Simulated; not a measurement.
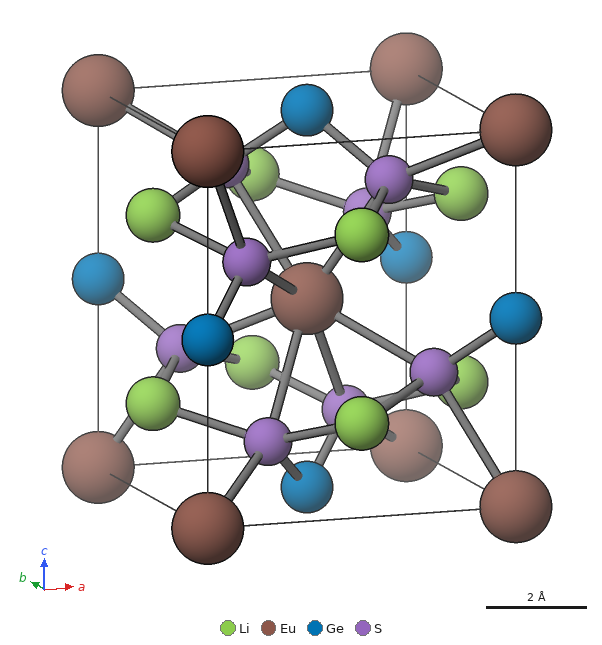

The image is a ball-and-stick drawing of a crystal, viewed slightly off an axis. One conventional unit cell is framed, with atoms on its boundary repeated.

The composition is Li$_{2}$EuGeS$_{4}$.

What does the coordination shell of Eu look like?

Eight S at about 3.1 to 3.2 Å.

What is the topology of the bonding, in broad terms?

The bonds build a three-dimensional framework.

Source of the structure: a structure based on an entry of the Crystallography Open Database. Earlier steps of the study, as a rule a relaxation of our own, may have changed the cell and positions, so they can lie some per cent off the listed ones. It went into a calculation with the program.

Cost: the PBEsol single point behind this (8 atoms in its input) took 4.7 s on 8 threads of Arm Neoverse V2, with a peak memory of 0.73 GiB. The host was shared, so the time is rough. The program was a development build.
